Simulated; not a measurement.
GeSe₂: geometry relaxation

- system: GeSe₂ (I-42d, 6 atoms in the cell)
- method: DFT PBE, scalar-relativistic, plane waves, PAW, no spin polarisation

The structure derives from an entry of the Crystallography Open Database.

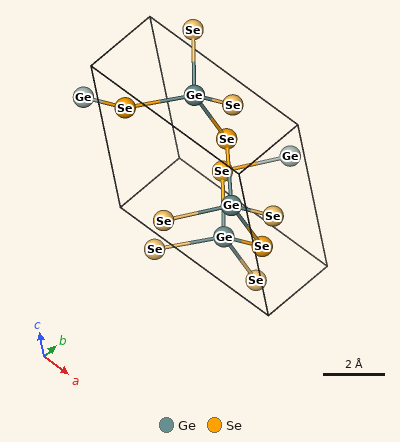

Fig. 1: The starting structure (ball-and-stick view of the reduced cell, seen slightly off an axis; neighbours outside the cell are drawn fainter). Near neighbours in the crystal (not all of them lie inside the picture): Ge has 4 Se at 2.40 Å; Se has 2 Ge at 2.40 Å.

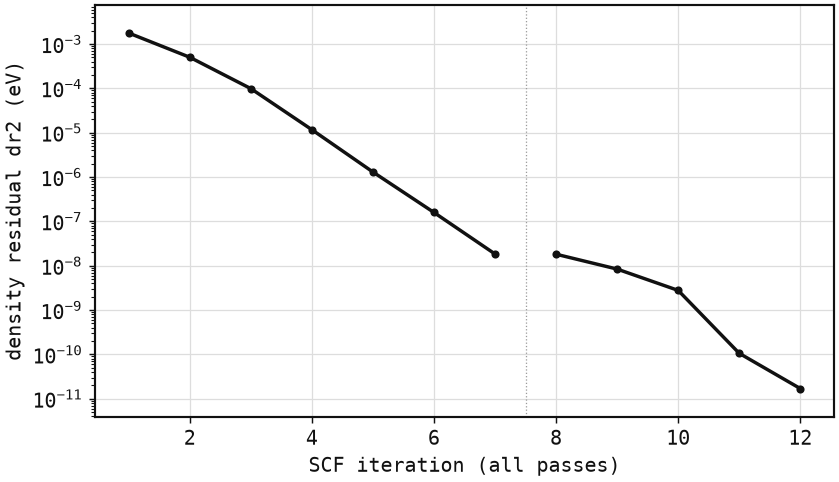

Fig. 2: Convergence of the self-consistent field: density residual dr2 against the SCF iteration. The dotted lines part the SCF passes of the relaxation: geometry steps, rejected trials and re-solves on a re-selected basis. The passes take 7 and 5 iterations.

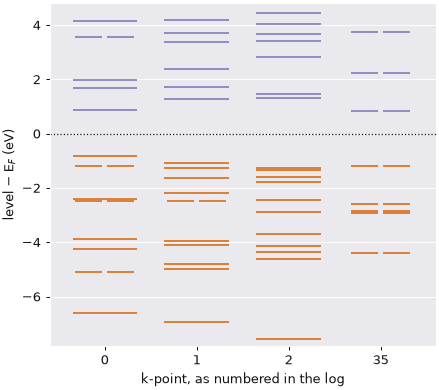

Fig. 3: Kohn–Sham levels near the Fermi level (dotted) at the few k-points that the log prints; levels within 0.02 eV of each other stand side by side. Among these points the highest filled and lowest empty levels are 1.64 eV apart, which is the gap on the mesh.

The input that produced these results follows, with the program's output.

### The input
```yaml
crystal:
  lattice:
    - [-3.0337170659, 3.0337170659, 4.8256831123]
    - [3.0337170659, -3.0337170659, 4.8256831123]
    - [3.0337170659, 3.0337170659, -4.8256831123]
  atoms:
    - { symbol: Ge, position: [0.5, 0.5, 0.0] }
    - { symbol: Ge, position: [0.25, 0.75, 0.5] }
    - { symbol: Se, position: [0.3750274937, 0.8587221085, -0.0162757712] }
    - { symbol: Se, position: [0.1412778915, 0.1250021203, 0.5163053852] }
    - { symbol: Se, position: [0.8749978797, 0.3913032649, 1.0162757712] }
    - { symbol: Se, position: [0.6086967351, 0.6249725063, 0.4836946148] }
basis:
  ecutwfc: 420
kpoints:
  mp_grid: { grid: [6, 6, 6] }
hamiltonian:
  xc: pbe
scf:
  occupations: { method: gaussian, width: 0.02 }
output:
  forces: true
  stress: true
  eigenvalues: true
relax:
  adjacent_minimum: "off"
  f_tol: 0.005
  max_steps: 80
  cell: { stress_tol: 0.05 }
```

Command:
```bash
dft run input.yaml --threads 1 --pin off --max-ram 2560MiB --backend cpu --events-out ev --progress --plain --runs-dir out
```

### What the program printed
```
Engine: dft, x86_64-unknown-linux-gnu
Pseudopotentials: kind: paw
Pseudopotential: Ge, paw, valence charge 14, recommended cutoff 420 eV (normal), Ge.paw
Pseudopotential: Se, paw, valence charge 16, recommended cutoff 420 eV (normal), Se.paw
Functional definition: PBE
  parameter kappa = 0.804
  parameter beta = 0.06672455060314922
  exchange = pbe_x(kappa = kappa, mu = beta*pi^2/3)
  correlation = pbe_c(beta = beta)
Crystal: 6 atoms, lattice volume = 177.652 Å³
Basis set: ecut = 420 eV, 3433 PW (Γ), exchange–correlation on 90×90×90 points (8 copies of the dense FFT grid, shifted against one another)
Bands: 56, of which v1, the nominal top of the filled ones, is band 46 counted from 1 (45 counted from 0)
Symmetry: 4 space group operations
Space group: I-4 (ITA 82), of the structure as read, at distance tolerance 5.6e-5 Å
k-points: 36 of 216 (time reversal used)
Non-local potential: Ge, projectors of the file, l = 0: 2, l = 1: 2, l = 2: 3, l = 3: 1
Non-local potential: Se, projectors of the file, l = 0: 2, l = 1: 2, l = 2: 3, l = 3: 1
PAW form: soft (Blöchl's): semilocal exchange-correlation on the pseudo side does not see the compensation charge
PAW one-centre angular grid: Ge, 590 points (default); XC on 64 Gauss nodes
PAW one-centre angular grid: Se, 590 points (default); XC on 64 Gauss nodes
Initial density: superposition of atomic densities (neutral atoms: chi_scale 0, normalization atom), corrected by the library's trained network
Initial wavefunctions: pseudopotential atomic-orbital guess
Functional: x = pbe(κ = 0.804, μ = 0.2195149727645171), c = pbe(β = 0.06672455060314922)
SCF iter   1: F=—  HF=-30467.831400 eV  |F-HF|=—  |Δ(HF+E_count)|=         —  Δρ=1.07e-3  dr2=1.77e-3  ethr=1.77e-3  ⟨swp⟩=6.1  Hψ=7434  notcnv=0
preconditioner: auto → Resta (q_TF=auto, 2.445 Å⁻¹)  ε∞=3.4  [insulator: Δε(μ)=1.641 eV  Ē_g=10.076 eV  σ=0.020 eV  W_gap=1.00  n_scr=50 (ndim 8)  ℏωp=15.8 eV  f_vac=0.172  D(μ)=0.00/eV (n_scr^D=0)  ε∞_Penn≈3.4]
SCF iter   2: F=—  HF=-30467.830782 eV  |F-HF|=—  |Δ(HF+E_count)|=   6.17e-4  Δρ=6.63e-4  dr2=5.03e-4  ethr=1.93e-6  ⟨swp⟩=2.0  Hψ=3527  notcnv=0  defer=107
SCF iter   3: F=—  HF=-30467.831017 eV  |F-HF|=—  |Δ(HF+E_count)|=   2.35e-4  Δρ=2.72e-4  dr2=9.89e-5  ethr=5.47e-7  ⟨swp⟩=2.0  Hψ=2845  notcnv=0  defer=107
SCF iter   4: F=—  HF=-30467.831227 eV  |F-HF|=—  |Δ(HF+E_count)|=   2.10e-4  Δρ=8.49e-5  dr2=1.17e-5  ethr=1.08e-7  ⟨swp⟩=2.0  Hψ=2485  notcnv=0  defer=107
SCF iter   5: F=—  HF=-30467.831245 eV  |F-HF|=—  |Δ(HF+E_count)|=   1.81e-5  Δρ=3.00e-5  dr2=1.30e-6  ethr=1.27e-8  ⟨swp⟩=2.0  Hψ=2845  notcnv=0  defer=107
SCF iter   6: F=—  HF=-30467.831245 eV  |F-HF|=—  |Δ(HF+E_count)|=   3.86e-8  Δρ=8.37e-6  dr2=1.59e-7  ethr=1.41e-9  ⟨swp⟩=2.0  Hψ=3565  notcnv=0  defer=107
SCF iter   7: F=-30467.831245 eV  HF=-30467.831245 eV  |F-HF|=2.31e-8  |Δ(HF+E_count)|=   9.81e-8  Δρ=2.88e-6  dr2=1.84e-8  ethr=1.09e-10  ⟨swp⟩=8.9  Hψ=8807  notcnv=0
SCF 1 converged in 7 iterations: F = -30467.831245 eV  dr2 = 1.84e-8
  greatest PAW one-centre occupation: 1.000 electrons in one spin orbital (limit 2), on the Se atom at site 3 (counted from 0), in its partial waves of l = 2
relax step   1: F+E_penalty+E_count = -30467.83124538 eV  Δ(F+E_penalty+E_count) = +0.000e0 eV  max|allowed force component| = 5.212e-4 eV/Å  Δτ_max = 0.0000 Å  P = +0.004 GPa  Ω = 177.652 Å³  (7 SCF iters, dr2 threshold 1.00e-7 eV, accepted)
Initial density: handed on by an earlier stage of this run
Initial wavefunctions: pseudopotential atomic-orbital guess (no wavefunctions were taken with the density)
iter 1 solved again at ethr=8.99e-8 eV; its pass at ethr=3.10e-3 eV (dr2=8.27e-5 eV) is discarded
SCF iter   1: F=—  HF=-30467.831210 eV  |F-HF|=—  |Δ(HF+E_count)|=         —  Δρ=2.85e-6  dr2=1.82e-8  ethr=8.99e-8  ⟨swp⟩=3.0  Hψ=12145  notcnv=0
eigensolver tolerance schedule: the retry pair's looser diagonalisation over-reported the residual by 4548.73 of it (diagonalisation noise at 0.15 of the residual, at the tolerance the schedule requests for it); recorded, not acted on — ethr = c·dr2/N_el stays at c = 1.0e-1
preconditioner: auto → Resta (q_TF=auto, 2.445 Å⁻¹)  ε∞=3.4  [insulator: Δε(μ)=1.640 eV  Ē_g=10.076 eV  σ=0.020 eV  W_gap=1.00  n_scr=50 (ndim 8)  ℏωp=15.8 eV  f_vac=0.170  D(μ)=0.00/eV (n_scr^D=0)  ε∞_Penn≈3.4]
SCF iter   2: F=—  HF=-30467.831245 eV  |F-HF|=—  |Δ(HF+E_count)|=   3.52e-5  Δρ=1.85e-6  dr2=8.41e-9  ethr=1.98e-11  ⟨swp⟩=2.9  Hψ=3870  notcnv=0
SCF iter   3: F=—  HF=-30467.831245 eV  |F-HF|=—  |Δ(HF+E_count)|=   1.37e-8  Δρ=9.79e-7  dr2=2.78e-9  ethr=9.14e-12  ⟨swp⟩=2.0  Hψ=2394  notcnv=0
SCF iter   4: F=—  HF=-30467.831245 eV  |F-HF|=—  |Δ(HF+E_count)|=   6.63e-9  Δρ=2.35e-7  dr2=1.06e-10  ethr=3.02e-12  ⟨swp⟩=2.0  Hψ=2952  notcnv=0
SCF iter   5: F=-30467.831245 eV  HF=-30467.831245 eV  |F-HF|=0.00e0  |Δ(HF+E_count)|=  5.09e-11  Δρ=1.07e-7  dr2=1.70e-11  ethr=1.00e-12  ⟨swp⟩=4.0  Hψ=7002  notcnv=0
SCF 2 converged in 5 iterations: F = -30467.831245 eV  dr2 = 1.70e-11
  greatest PAW one-centre occupation: 1.000 electrons in one spin orbital (limit 2), on the Se atom at site 4 (counted from 0), in its partial waves of l = 2
relax step   2: F+E_penalty+E_count = -30467.83124539 eV  Δ(F+E_penalty+E_count) = -1.088e-8 eV  max|allowed force component| = 5.352e-4 eV/Å  Δτ_max = 0.0000 Å  P = +0.004 GPa  Ω = 177.652 Å³  stress off target by 5.32e-3 GPa  SCF on the basis re-selected at this cell (its energy is not comparable with the rows above)  (5 SCF iters)
basis re-selected at this cell: Δ(F+E_penalty+E_count) = -1.088e-8 eV, ΔP = +0.000 GPa vs the last step (what re-selecting the basis moved, of the pressure what is left beyond the Pulay correction that the steps carried, after the strain that the cell walked since its last selection, with what the two solves' SCF thresholds leave and, on support functions, any second-order correction that the steps lacked; it is no measure of the basis error at this ecutwfc). This SCF's stress stands 5.32e-3 GPa from its target on what of the cell is left free (relax.cell.stress_tol is 5.00e-2 GPa) and its largest allowed force component is 5.35e-4 eV/Å (relax.f_tol is 5.00e-3 eV/Å): within both
SCF converged after 5 iterations
Free energy (F): -30467.831245 eV
Harris-Foulkes:  -30467.831245 eV  (|F-HF|=0.00e0)
Internal energy: -30467.831245 eV  (E = F + TS)
E sigma→0 (E₀):  -30467.831245 eV
Fermi energy:    5.715500 eV
--- Per-component energies (eV) ---
  E_band       = -2087.984932
  E_kinetic    = 691.039174
  E_local      = -16760.735407  (includes V_loc(G=0)·N_el)
  E_nonlocal   = -1543.206244
  E_hartree    = 7897.930619
  E_xc         = -564.672158
  E_vxc        = -517.331517  (∫ρ·V_xc dr)
  E_paw        = -11687.063428  (= ΣΔE_a)
  E_vpaw       = 246.389254  (= ΣTr[D̂ρ^β])
  E_aug_tail   = -0.001687  (compensation charges beyond the density's cutoff)
  E_ewald      = -8501.122115
  E_smearing   = -0.000000  (= −TS)
  E_closure    = -0.000000  (closes the sum)
  Σ components = -30467.831245   (vs F -30467.831245, Δ=0.00e0)
--- Forces (eV/Å), atoms counted from 1 ---
  atom   1  Ge     0.00000000     0.00000000     0.00000000
  atom   2  Ge     0.00000000     0.00000000     0.00000000
  atom   3  Se    -0.00053521    -0.00009251    -0.00029140
  atom   4  Se    -0.00009251     0.00053521     0.00029140
  atom   5  Se     0.00053521     0.00009251    -0.00029140
  atom   6  Se     0.00009251    -0.00053521     0.00029140
  max |Σ_I F_I| component: 7.59e-17 eV/Å
--- Stress (GPa, compression-positive) ---
        0.005323       0.000000      -0.000000
       -0.000000       0.005323      -0.000000
       -0.000000      -0.000000       0.000383
  P = ⅓ Tr σ = 0.0037 GPa (0.037 kbar)
--- Band table (eV; the first three rows and the last of 36) ---
  k-point 0: bands = ["-42.1285", "-42.1283", "-42.1283", "-42.1281", "-42.1276", "-42.1274", "-42.1273", "-42.1273", "-41.9779", "-41.9778", "-41.9778", "-41.9777", "-41.9220", "-41.9220", "-41.9219", "-41.9219", "-41.8908", "-41.8908", "-41.8908", "-41.8908", "-19.7483", "-19.7405", "-19.7405", "-19.7378", "-19.7292", "-19.7292", "-19.7119", "-19.7094", "-19.7085", "-19.7051", "-8.9360", "-7.1711", "-7.1711", "-6.8184", "-3.9467", "-0.8907", "0.6144", "0.6144", "1.4585", "1.8377", "3.2273", "3.2273", "3.3250", "4.5383", "4.5383", "4.8953", "6.5787", "7.3898", "7.6996", "9.2870", "9.2870", "9.8526", "11.4429", "11.6969", "11.6969", "12.6903"]
  k-point 1: bands = ["-42.1285", "-42.1284", "-42.1283", "-42.1281", "-42.1276", "-42.1274", "-42.1273", "-42.1273", "-41.9779", "-41.9778", "-41.9778", "-41.9777", "-41.9220", "-41.9220", "-41.9219", "-41.9219", "-41.8909", "-41.8908", "-41.8908", "-41.8908", "-19.7479", "-19.7415", "-19.7397", "-19.7369", "-19.7299", "-19.7298", "-19.7116", "-19.7090", "-19.7087", "-19.7053", "-8.8280", "-7.3259", "-7.1982", "-6.8744", "-3.7482", "-1.2055", "0.7197", "0.9106", "1.6307", "1.7547", "3.2471", "3.2539", "3.5188", "4.0977", "4.4622", "4.6352", "7.0058", "7.4446", "8.1128", "9.1020", "9.4059", "9.8977", "10.9938", "11.2029", "12.2985", "12.4340"]
  k-point 2: bands = ["-42.1285", "-42.1284", "-42.1283", "-42.1282", "-42.1275", "-42.1274", "-42.1274", "-42.1273", "-41.9779", "-41.9778", "-41.9778", "-41.9778", "-41.9220", "-41.9220", "-41.9219", "-41.9219", "-41.8909", "-41.8909", "-41.8908", "-41.8907", "-19.7469", "-19.7434", "-19.7376", "-19.7353", "-19.7318", "-19.7313", "-19.7110", "-19.7093", "-19.7079", "-19.7058", "-8.5290", "-7.6816", "-7.2297", "-7.0290", "-3.2486", "-1.8591", "1.0814", "1.3451", "1.5747", "2.0038", "2.8169", "3.2896", "3.9273", "4.1216", "4.3681", "4.4666", "7.0145", "7.1788", "8.5413", "9.1109", "9.3861", "9.7727", "10.1481", "11.3535", "12.0628", "12.4176"]
  k-point 35: bands = ["-42.1284", "-42.1284", "-42.1283", "-42.1283", "-42.1275", "-42.1275", "-42.1273", "-42.1273", "-41.9778", "-41.9778", "-41.9778", "-41.9778", "-41.9220", "-41.9220", "-41.9219", "-41.9219", "-41.8908", "-41.8908", "-41.8908", "-41.8908", "-19.7430", "-19.7429", "-19.7417", "-19.7417", "-19.7279", "-19.7279", "-19.7106", "-19.7105", "-19.7070", "-19.7070", "-8.1044", "-8.1041", "-7.2244", "-7.2244", "-2.4826", "-2.4824", "1.3327", "1.3327", "2.7906", "2.7909", "2.8848", "2.8848", "3.1307", "3.1311", "4.5325", "4.5325", "6.5358", "6.5360", "7.9556", "7.9556", "9.4579", "9.4582", "11.5152", "11.5152", "11.7174", "11.7181"]
--- Relaxed structure (1 steps of the walk, 1 accepted, 1 SCFs on fresh bases) ---
  F+E_penalty+E_count = -30467.83124539 eV   max|allowed force component| = 5.352e-4 eV/Å   (the final SCF, on the basis selected at the relaxed cell)
  cell:  # Å, volume = 177.6515 Å³
    - [-3.0337170659, 3.0337170659, 4.8256831123]
    - [3.0337170659, -3.0337170659, 4.8256831123]
    - [3.0337170659, 3.0337170659, -4.8256831123]
  atoms:
    - { symbol: Ge, position: [0.5, 0.5, 0.0] }
    - { symbol: Ge, position: [0.24999999999999997, 0.7500000000000001, 0.5000000000000001] }
    - { symbol: Se, position: [0.3750274937000001, 0.8587221085000001, -0.016275771199999983] }
    - { symbol: Se, position: [0.1412778915, 0.1250021203, 0.5163053852] }
    - { symbol: Se, position: [0.8749978797, 0.3913032649000001, 1.0162757712] }
    - { symbol: Se, position: [0.6086967351, 0.6249725063, 0.4836946148] }
```

### Trajectory as extended XYZ (Å, eV, eV/Å), 2 frames, from step=1 to step=2
```
6
Lattice="-3.0337 3.0337 4.8257 3.0337 -3.0337 4.8257 3.0337 3.0337 -4.8257" Properties=species:S:1:pos:R:3:forces:R:3 step=1 energy=-30467.83125 pressure_GPa=0.00
Ge    0.0000    0.0000    4.8257    0.0000   0.0000   0.0000
Ge    3.0337    0.0000    2.4128    0.0000   0.0000   0.0000
Se    1.4180   -1.5168    6.0322   -0.0005  -0.0001  -0.0003
Se    1.5169    1.6157   -1.2065   -0.0001   0.0005   0.0003
Se    1.6157    4.5505    1.2065    0.0005   0.0001  -0.0003
Se    1.5168    1.4180    3.6191    0.0001  -0.0005   0.0003
6
Lattice="-3.0337 3.0337 4.8257 3.0337 -3.0337 4.8257 3.0337 3.0337 -4.8257" Properties=species:S:1:pos:R:3:forces:R:3 step=2 energy=-30467.83125 pressure_GPa=0.00
Ge    0.0000    0.0000    4.8257    0.0000   0.0000   0.0000
Ge    3.0337    0.0000    2.4128    0.0000   0.0000   0.0000
Se    1.4180   -1.5168    6.0322   -0.0005  -0.0001  -0.0003
Se    1.5169    1.6157   -1.2065   -0.0001   0.0005   0.0003
Se    1.6157    4.5505    1.2065    0.0005   0.0001  -0.0003
Se    1.5168    1.4180    3.6191    0.0001  -0.0005   0.0003
```

### Key numbers

- outcome: converged
- space group (tolerance 0.01 Å): I-42d (122)
- electrons treated: 92
- free energy: −30467.8312 eV
- Fermi energy: 5.715 eV
- gap on the k-point mesh: 1.64 eV
- pressure: 0.00 GPa
- final volume: 177.65 Å³
- largest force (length of the vector) at the end: 0.001 eV/Å
- final cell: a = 6.457 Å, b = 6.457 Å, c = 6.457 Å, α = 123.95°, β = 123.95°, γ = 83.28°
- hardware: 1 thread of Intel Xeon (Sapphire Rapids), 32 GiB of memory available, shared host
- wall time: 45 s
- peak memory: 0.64 GiB
